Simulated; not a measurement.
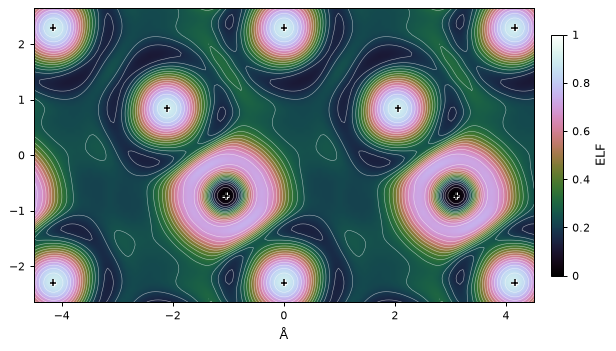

The electron localisation function on a plane through atoms (crosses mark nuclei in the plane).

The calculation used DFT PBE, scalar-relativistic, plane waves, PAW.

Candidates:
A. Fe₂C, a = 4.15 Å, b = 4.59 Å, c = 2.76 Å, α = 90.00°, β = 90.00°, γ = 90.00°. Space group Pnnm; computed pressure about 14 GPa in this cell; computed without spin polarisation.
B. Al (slab), a = 5.71 Å, b = 5.71 Å, c = 20.67 Å, α = 90.00°, β = 90.00°, γ = 120.00°. 
C. SiNi₂, a = 3.91 Å, b = 3.91 Å, c = 4.99 Å, α = 90.00°, β = 90.00°, γ = 120.00°. Space group P6₃/mmc; computed without spin polarisation.

Question: Which system is this?

Answer: Candidate A: Fe₂C on the (001) plane of the conventional cell, which holds Fe and C. Fe–C (1.89 Å): the ELF peaks at about 0.75 in the valence shell of C, 0.6 Å from its nucleus, and is about 0.30 at the midpoint.

Wall time of the runs: PBE relaxation (12 atoms), 10 s on 2 threads; PBE single point (2 runs, 6 atoms), 37 s to 1.8 min each on one thread. They ran on Arm Neoverse V1 or Arm Neoverse V2. Each time covers all that its run computed. The hosts were shared, and the program was a development build.
